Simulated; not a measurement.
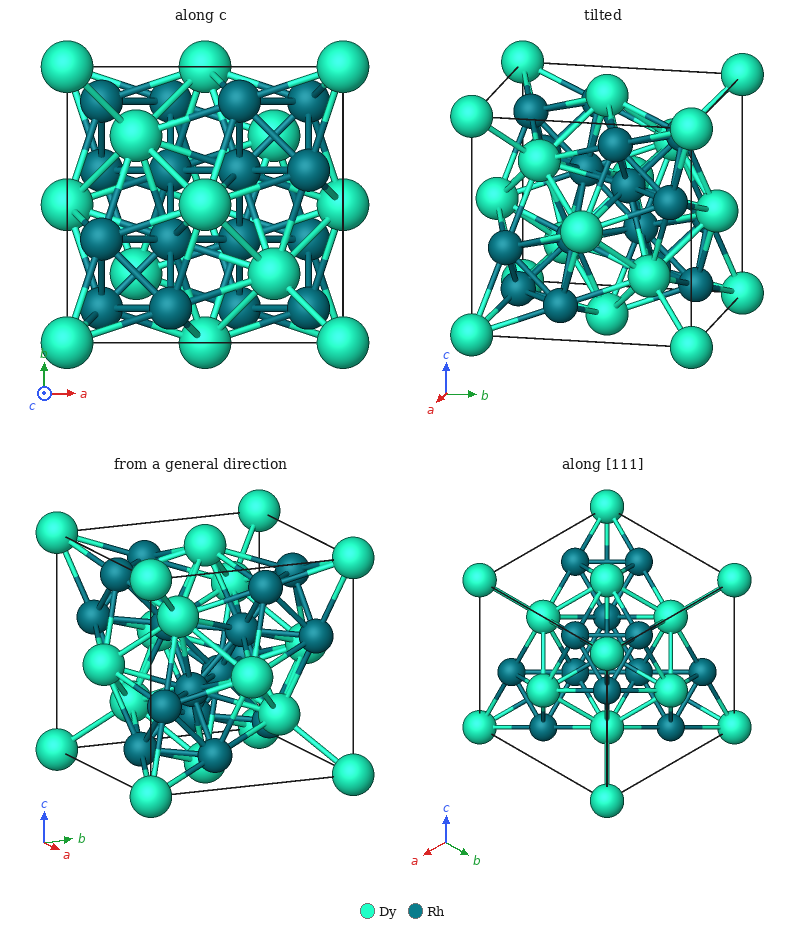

We look at a ball-and-stick model of the crystal along the c axis, slightly off an axis, from a general direction and along [111]. The conventional unit cell is drawn as a box.

Bonding distances used: Dy–Dy up to 3.58 Å, Dy–Rh up to 3.50 Å, Rh–Rh up to 2.98 Å (cut-off distances).

Question: Determine the stoichiometry.

Answer: DyRh$_{2}$. The cell holds 8 Dy, 16 Rh, counting shared atoms by their share.

Question: What is Rh bonded to?

Answer: Each Rh has six Dy and six Rh.

Question: Describe the connectivity.

Answer: The bonds build a three-dimensional framework.

Shown is a structure as deposited in the Crystallography Open Database, scaled to 103.6 % of the listed volume, as it stood before any relaxation. The program was used for an electronic-structure calculation on it.

The run behind this (6 atoms in its input) took 8.3 min on one thread of Arm Neoverse V2, with a peak memory of 1.3 GiB. The host was shared, so the time is rough. The program was a development build.
